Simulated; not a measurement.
## Geometry relaxation of LiNbO$_{3}$ (part 1 of 2)

- system: LiNbO$_{3}$ (10 atoms in the cell)
- method: DFT, r2SCAN, plane waves, PAW, no spin polarisation

The structure derives from an entry of the Crystallography Open Database. Some settings of this run were made unusual or wrong on purpose. Figures and captions count atoms from 1; the log counts them from 0 in places.

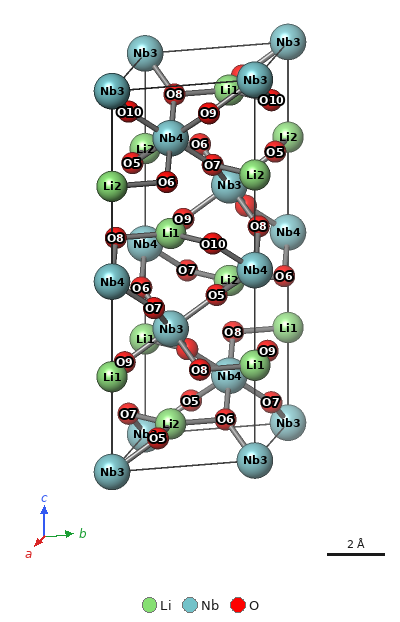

Fig. 1: The input geometry (ball-and-stick view of the cell 3 times as large as that of the calculation, set on its symmetry axes, seen slightly off an axis; atoms are numbered from 1 in the order of the input). Near neighbours in the crystal (not all of them lie inside the picture): Li has 3 O at 2.03 Å; Nb has 6 O at 2.01 Å; O has 1 Li at 2.03 Å and 2 Nb at 2.01 Å.

## The input
```yaml
crystal:
  lattice:
    - [2.6446281562, 1.5268767779, 4.6474442989]
    - [-2.6446281562, 1.5268767779, 4.6474442989]
    - [0.0, -3.0537535557, 4.6474442989]
  atoms:
    - { symbol: Li, position: [0.25, 0.25, 0.25] }
    - { symbol: Li, position: [0.75, 0.75, 0.75] }
    - { symbol: Nb, position: [0.0, 0.0, 0.0] }
    - { symbol: Nb, position: [0.5, 0.5, 0.5] }
    - { symbol: O, position: [0.1338370352, 0.3661629648, 0.75] }
    - { symbol: O, position: [0.75, 0.1338370352, 0.3661629648] }
    - { symbol: O, position: [0.3661629648, 0.75, 0.1338370352] }
    - { symbol: O, position: [0.25, 0.8661629648, 0.6338370352] }
    - { symbol: O, position: [0.8661629648, 0.6338370352, 0.25] }
    - { symbol: O, position: [0.6338370352, 0.25, 0.8661629648] }
basis:
  ecutwfc: 500
kpoints:
  mp_grid: { grid: [6, 5, 7] }
hamiltonian:
  xc: r2scan
scf:
  occupations: { method: gaussian, width: 0.02 }
  max_iter: 100
output:
  forces: true
  eigenvalues: true
  stress: true
relax:
  adjacent_minimum: "off"
  f_tol: 0.01
  max_steps: 30
  cell: { stress_tol: 0.1, fix: [volume] }
```

Run on 2 threads of Intel Xeon @ 2.50GHz (Skylake/Cascade Lake), 32 GiB of memory available, shared host.

Run as:
```bash
dft run input.yaml --threads 2 --pin off --max-ram 5120MiB --backend cpu --events-out ev --progress --plain --runs-dir out
```

## Output
```
Warning: crystal.symmetry: narrowed to the stabiliser of the k-point mesh — unitary ops 12 → 2; excluded 10 operations that carry a point of the 6×5×7 mesh (shift [0, 0, 0]) off the mesh (the run samples exactly the mesh kpoints.mp_grid names, as under crystal.symmetry.detect: false, and its converged state has the mesh's symmetry, not the crystal's; ε∞, the Born charges and the force constants of a linear response (`dielectric:` by the response, `phonons.method: dfpt`) are averaged over those of the crystal's operations that the state keeps within a tolerance, where `mesh_tensors`, `unaveraged_element` or `gamma_mean_max_change_ev_ang2` stands beside them; a row that `dielectric.field_direction` solves alone is averaged likewise, with nothing beside; a Γ-centred mesh of equal divisions is mapped onto itself by every operation and keeps the whole group, as does a half-shifted one under kpoints.further_shifts: images)
The last accepted step is kept in [file] (removed where the run ends without a failure and the disk answers)
Engine: dft, x86_64-unknown-linux-gnu
Pseudopotentials: kind: paw
Pseudopotential: Li, paw, valence charge 3, recommended cutoff 500 eV (meta_gga), Li.paw
Pseudopotential: Nb, paw, valence charge 13, recommended cutoff 500 eV (meta_gga), Nb.paw
Pseudopotential: O, paw, valence charge 6, recommended cutoff 500 eV (meta_gga), O.paw
Functional definition: r2SCAN
  parameter k0 = 0.174
  parameter k1 = 0.065
  parameter a1 = 4.9479
  exchange = r2scan_x(k0 = k0, k1 = k1, a1 = a1)
  correlation = r2scan_c
Crystal: 10 atoms, lattice volume = 112.599 Å³
Basis set: ecut = 500 eV, 2837 PW (Γ), exchange–correlation on 180×180×180 points (64 copies of the dense FFT grid, shifted against one another)
Bands: 44, of which v1, the nominal top of the filled ones, is band 34 counted from 1 (33 counted from 0)
Symmetry: 2 space group operations
k-points: 106 of 210
Non-local potential: Li, projectors of the file, l = 0: 3, l = 1: 2, l = 2: 1
Non-local potential: Nb, projectors of the file, l = 0: 3, l = 1: 2, l = 2: 2, l = 3: 1
Non-local potential: O, projectors of the file, l = 0: 2, l = 1: 2, l = 2: 1
PAW form: soft (Blöchl's): semilocal exchange-correlation on the pseudo side does not see the compensation charge
PAW frozen core: Nb, regenerated for the run's functional (the file was generated under x = pbe(κ = 0.804, μ = 0.2195149727645171), c = pbe(β = 0.06672455060314922))
PAW frozen core: O, regenerated for the run's functional (the file was generated under x = pbe(κ = 0.804, μ = 0.2195149727645171), c = pbe(β = 0.06672455060314922))
PAW one-centre angular grid: Li, 302 points (default); XC on 327 of its mesh's 2665 points in the sphere
PAW one-centre angular grid: Nb, 590 points (default); XC on 160 Gauss nodes
PAW one-centre angular grid: O, 302 points (default); XC on 160 Gauss nodes
Initial density: superposition of atomic densities (neutral atoms: chi_scale 0, normalization atom), corrected by the library's trained network
Initial wavefunctions: pseudopotential atomic-orbital guess
Functional: x = r2scan, c = r2scan; τ floored in thin density (d = 2e-4 eV/Å³)
SCF iter   1: F=—  HF=-12960.875157 eV  |F-HF|=—  |Δ(HF+E_count)|=         —  Δρ=1.80e-2  dr2=5.29e-1  dr2_τ=5.31e-1  ethr=1.77e-3  ⟨swp⟩=6.3  Hψ=18074  notcnv=0  defer=9
preconditioner: auto → Resta (q_TF=auto, 2.508 Å⁻¹)  ε∞=5.0  [insulator: Δε(μ)=3.237 eV  Ē_g=12.186 eV  σ=0.020 eV  W_gap=1.00  n_scr=26 (ndim 8)  ℏωp=24.2 eV  f_vac=0.014  D(μ)=0.00/eV (n_scr^D=0)  ε∞_Penn≈5.0]
SCF iter   2: F=—  HF=-12960.884510 eV  |F-HF|=—  |Δ(HF+E_count)|=   9.35e-3  Δρ=8.43e-3  dr2=2.98e-2  dr2_τ=3.27e-2  ethr=7.78e-4  ⟨swp⟩=2.5  Hψ=8171  notcnv=0  defer=385
SCF iter   3: F=—  HF=-12960.880975 eV  |F-HF|=—  |Δ(HF+E_count)|=   3.53e-3  Δρ=3.16e-3  dr2=6.80e-3  dr2_τ=6.38e-4  ethr=4.39e-5  ⟨swp⟩=2.0  Hψ=7492  notcnv=0  defer=385
SCF iter   4: F=—  HF=-12960.880197 eV  |F-HF|=—  |Δ(HF+E_count)|=   7.78e-4  Δρ=1.03e-3  dr2=5.58e-4  dr2_τ=7.39e-5  ethr=1.00e-5  ⟨swp⟩=2.0  Hψ=6862  notcnv=0  defer=385
SCF iter   5: F=—  HF=-12960.880278 eV  |F-HF|=—  |Δ(HF+E_count)|=   8.08e-5  Δρ=1.67e-4  dr2=2.79e-5  dr2_τ=1.84e-6  ethr=8.21e-7  ⟨swp⟩=2.3  Hψ=7867  notcnv=0  defer=385
SCF iter   6: F=—  HF=-12960.880472 eV  |F-HF|=—  |Δ(HF+E_count)|=   1.95e-4  Δρ=1.54e-5  dr2=2.20e-7  dr2_τ=2.07e-8  ethr=4.11e-8  ⟨swp⟩=2.9  Hψ=7851  notcnv=0  defer=385
SCF iter   7: F=-12960.880472 eV  HF=-12960.880472 eV  |F-HF|=7.58e-8  |Δ(HF+E_count)|=   1.15e-7  Δρ=1.02e-5  dr2=9.88e-8  dr2_τ=1.24e-8  ethr=1.47e-10  ⟨swp⟩=9.5  Hψ=19611  notcnv=0
SCF 1 converged in 7 iterations: F = -12960.880472 eV  dr2 = 9.88e-8
  greatest PAW one-centre occupation: 1.001 electrons in one spin orbital (limit 2), on the Nb atom at site 2 (counted from 0), in its partial waves of l = 0
relax step   1: F+E_penalty+E_count = -12960.88047218 eV  Δ(F+E_penalty+E_count) = +0.000e0 eV  max|allowed force component| = 2.146e-1 eV/Å  Δτ_max = 0.0000 Å  P = -9.917 GPa  Ω = 112.599 Å³  fix = [volume]  reactions: volume -9.917 GPa  (7 SCF iters, dr2 threshold 1.00e-7 eV, accepted)
Basis set: ecut = 500 eV, 2849 PW (Γ), exchange–correlation on 180×180×180 points (64 copies of the dense FFT grid, shifted against one another)
Initial density: handed on by an earlier stage of this run
Initial wavefunctions: those handed on with the density
iter 1 solved again at ethr=4.22e-6 eV; its pass at ethr=3.10e-3 eV (dr2=2.87e-3 eV) is discarded
SCF iter   1: F=—  HF=-12960.891657 eV  |F-HF|=—  |Δ(HF+E_count)|=         —  Δρ=1.62e-3  dr2=2.93e-3  dr2_τ=8.09e-2  ethr=4.22e-6  ⟨swp⟩=3.3  Hψ=20174  notcnv=0
preconditioner: auto → Resta (q_TF=auto, 2.508 Å⁻¹)  ε∞=5.1  [insulator: Δε(μ)=2.764 eV  Ē_g=11.920 eV  σ=0.020 eV  W_gap=1.00  n_scr=26 (ndim 8)  ℏωp=24.2 eV  f_vac=0.017  D(μ)=0.00/eV (n_scr^D=0)  ε∞_Penn≈5.1]
SCF iter   2: F=—  HF=-12960.892827 eV  |F-HF|=—  |Δ(HF+E_count)|=   1.17e-3  Δρ=9.33e-4  dr2=1.20e-3  dr2_τ=6.25e-5  ethr=4.22e-6  ⟨swp⟩=2.0  Hψ=8268  notcnv=0
SCF iter   3: F=—  HF=-12960.892576 eV  |F-HF|=—  |Δ(HF+E_count)|=   2.50e-4  Δρ=3.43e-4  dr2=7.89e-5  dr2_τ=2.87e-5  ethr=1.77e-6  ⟨swp⟩=2.0  Hψ=6570  notcnv=0
SCF iter   4: F=—  HF=-12960.892815 eV  |F-HF|=—  |Δ(HF+E_count)|=   2.38e-4  Δρ=1.62e-4  dr2=2.02e-5  dr2_τ=2.25e-6  ethr=1.16e-7  ⟨swp⟩=2.0  Hψ=6567  notcnv=0
SCF iter   5: F=—  HF=-12960.892823 eV  |F-HF|=—  |Δ(HF+E_count)|=   7.86e-6  Δρ=9.92e-5  dr2=9.38e-6  dr2_τ=1.58e-6  ethr=2.97e-8  ⟨swp⟩=2.0  Hψ=6631  notcnv=0
SCF iter   6: F=-12960.892823 eV  HF=-12960.892823 eV  |F-HF|=7.29e-8  |Δ(HF+E_count)|=   2.39e-7  Δρ=1.64e-5  dr2=1.60e-7  dr2_τ=1.64e-8  ethr=1.47e-9  ⟨swp⟩=4.1  Hψ=17445  notcnv=0
SCF 2 converged in 6 iterations: F = -12960.892823 eV  dr2 = 1.60e-7
relax step   2: F+E_penalty+E_count = -12960.89282284 eV  Δ(F+E_penalty+E_count) = -1.235e-2 eV  max|allowed force component| = 7.257e-2 eV/Å  Δτ_max = 0.0177 Å  P = -8.801 GPa  Ω = 112.599 Å³  energy of the carried Pulay correction = +1.887e-17 eV  fix = [volume]  reactions: volume -8.801 GPa  (6 SCF iters, dr2 threshold 1.00e-6 eV, accepted)
iter 1 solved again at ethr=4.62e-6 eV; its pass at ethr=3.10e-3 eV (dr2=3.14e-3 eV) is discarded
SCF iter   1: F=—  HF=-12960.896290 eV  |F-HF|=—  |Δ(HF+E_count)|=         —  Δρ=1.54e-3  dr2=3.16e-3  dr2_τ=5.11e-2  ethr=4.62e-6  ⟨swp⟩=3.3  Hψ=20623  notcnv=0  defer=1
preconditioner: auto → Resta (q_TF=auto, 2.508 Å⁻¹)  ε∞=5.1  [insulator: Δε(μ)=2.770 eV  Ē_g=11.968 eV  σ=0.020 eV  W_gap=1.00  n_scr=26 (ndim 8)  ℏωp=24.2 eV  f_vac=0.016  D(μ)=0.00/eV (n_scr^D=0)  ε∞_Penn≈5.1]
SCF iter   2: F=—  HF=-12960.900504 eV  |F-HF|=—  |Δ(HF+E_count)|=   4.21e-3  Δρ=9.49e-4  dr2=1.15e-3  dr2_τ=8.64e-5  ethr=4.62e-6  ⟨swp⟩=2.0  Hψ=9116  notcnv=0
SCF iter   3: F=—  HF=-12960.900405 eV  |F-HF|=—  |Δ(HF+E_count)|=   9.91e-5  Δρ=6.73e-4  dr2=4.73e-4  dr2_τ=9.79e-5  ethr=1.69e-6  ⟨swp⟩=2.0  Hψ=6859  notcnv=0
SCF iter   4: F=—  HF=-12960.900540 eV  |F-HF|=—  |Δ(HF+E_count)|=   1.35e-4  Δρ=1.74e-4  dr2=2.20e-5  dr2_τ=3.15e-6  ethr=6.96e-7  ⟨swp⟩=2.6  Hψ=6923  notcnv=0
SCF iter   5: F=—  HF=-12960.900552 eV  |F-HF|=—  |Δ(HF+E_count)|=   1.19e-5  Δρ=7.71e-5  dr2=5.65e-6  dr2_τ=3.79e-7  ethr=3.24e-8  ⟨swp⟩=2.3  Hψ=6769  notcnv=0
SCF iter   6: F=—  HF=-12960.900553 eV  |F-HF|=—  |Δ(HF+E_count)|=   1.23e-6  Δρ=3.60e-5  dr2=1.15e-6  dr2_τ=5.32e-8  ethr=8.31e-9  ⟨swp⟩=1.6  Hψ=6745  notcnv=0
SCF iter   7: F=-12960.900553 eV  HF=-12960.900553 eV  |F-HF|=1.34e-9  |Δ(HF+E_count)|=   1.31e-7  Δρ=6.08e-6  dr2=3.98e-8  dr2_τ=1.76e-9  ethr=1.47e-9  ⟨swp⟩=5.7  Hψ=14520  notcnv=0
SCF 3 converged in 7 iterations: F = -12960.900553 eV  dr2 = 3.98e-8
relax step   3: F+E_penalty+E_count = -12960.90055337 eV  Δ(F+E_penalty+E_count) = -7.731e-3 eV  max|allowed force component| = 5.687e-3 eV/Å  Δτ_max = 0.0135 Å  P = -8.028 GPa  Ω = 112.599 Å³  energy of the carried Pulay correction = +3.774e-17 eV  fix = [volume]  reactions: volume -8.028 GPa  (7 SCF iters, dr2 threshold 1.00e-6 eV, accepted)
Initial wavefunctions: pseudopotential atomic-orbital guess (no wavefunctions were taken with the density)
iter 1 solved again at ethr=4.09e-8 eV; its pass at ethr=3.10e-3 eV (dr2=2.78e-5 eV) is discarded
SCF iter   1: F=—  HF=-12960.900346 eV  |F-HF|=—  |Δ(HF+E_count)|=         —  Δρ=5.58e-5  dr2=1.14e-7  dr2_τ=4.62e-8  ethr=4.09e-8  ⟨swp⟩=3.5  Hψ=30782  notcnv=0
preconditioner: auto → Resta (q_TF=auto, 2.508 Å⁻¹)  ε∞=5.1  [insulator: Δε(μ)=2.790 eV  Ē_g=11.979 eV  σ=0.020 eV  W_gap=1.00  n_scr=26 (ndim 8)  ℏωp=24.2 eV  f_vac=0.016  D(μ)=0.00/eV (n_scr^D=0)  ε∞_Penn≈5.1]
SCF iter   2: F=—  HF=-12960.900552 eV  |F-HF|=—  |Δ(HF+E_count)|=   2.06e-4  Δρ=2.82e-5  dr2=3.72e-8  dr2_τ=4.33e-7  ethr=1.67e-10  ⟨swp⟩=2.0  Hψ=8238  notcnv=0
SCF iter   3: F=—  HF=-12960.900554 eV  |F-HF|=—  |Δ(HF+E_count)|=   2.14e-6  Δρ=4.92e-6  dr2=2.04e-8  dr2_τ=6.73e-9  ethr=5.47e-11  ⟨swp⟩=2.0  Hψ=8056  notcnv=0
SCF iter   4: F=—  HF=-12960.900554 eV  |F-HF|=—  |Δ(HF+E_count)|=   5.35e-9  Δρ=1.75e-6  dr2=1.08e-9  dr2_τ=1.40e-9  ethr=3.01e-11  ⟨swp⟩=2.7  Hψ=7076  notcnv=0
SCF iter   5: F=-12960.900554 eV  HF=-12960.900554 eV  |F-HF|=6.91e-11  |Δ(HF+E_count)|=   6.10e-9  Δρ=4.73e-7  dr2=1.90e-10  dr2_τ=6.33e-11  ethr=1.00e-12  ⟨swp⟩=4.2  Hψ=14436  notcnv=0
SCF 4 converged in 5 iterations: F = -12960.900554 eV  dr2 = 1.90e-10
relax step   4: F+E_penalty+E_count = -12960.90055408 eV  Δ(F+E_penalty+E_count) = -7.089e-7 eV  max|allowed force component| = 5.593e-3 eV/Å  Δτ_max = 0.0000 Å  P = -8.028 GPa  Ω = 112.599 Å³  fix = [volume]  reactions: volume -8.028 GPa  stress off target by 2.41e-2 GPa on what of the cell is left free  SCF on the basis re-selected at this cell (its energy is not comparable with the rows above)  (5 SCF iters)
```

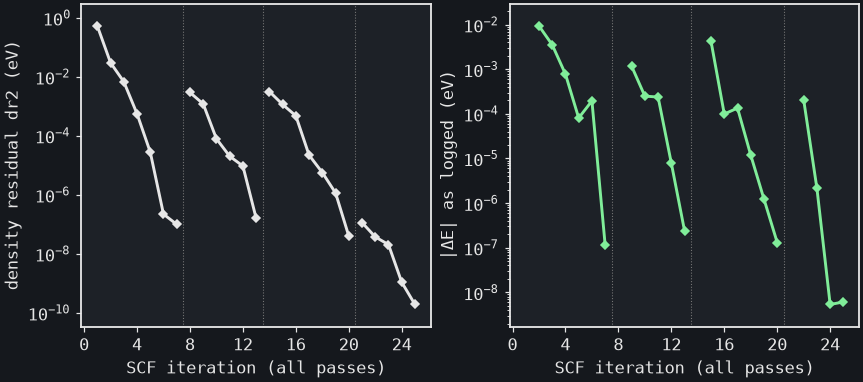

Fig. 2: Convergence of the self-consistent field: density residual dr2 and size of the energy change against the SCF iteration. The dotted lines part the SCF passes of the relaxation: geometry steps, rejected trials and re-solves on a re-selected basis. The passes take 7, 6, 7 and 5 iterations.

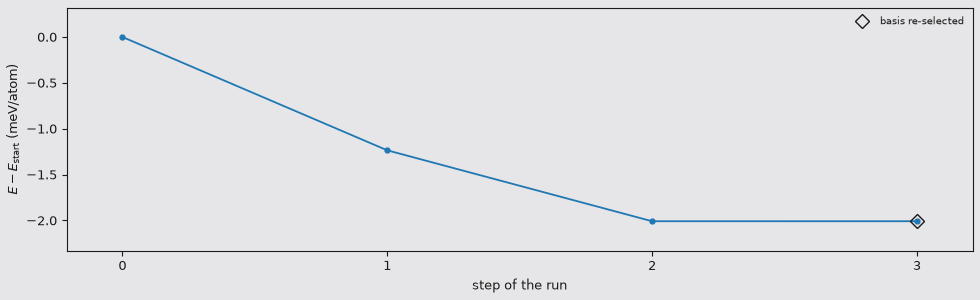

Fig. 3: Progress of the relaxation, step by step (the first geometry is step 0 here and step 1 in the log).

Time and hardware: the run behind this (10 atoms in its input) took 1.8 min (wall time) on 2 threads of Intel Xeon Platinum 8259CL (Skylake/Cascade Lake). The machine was shared, and the program was a development build.
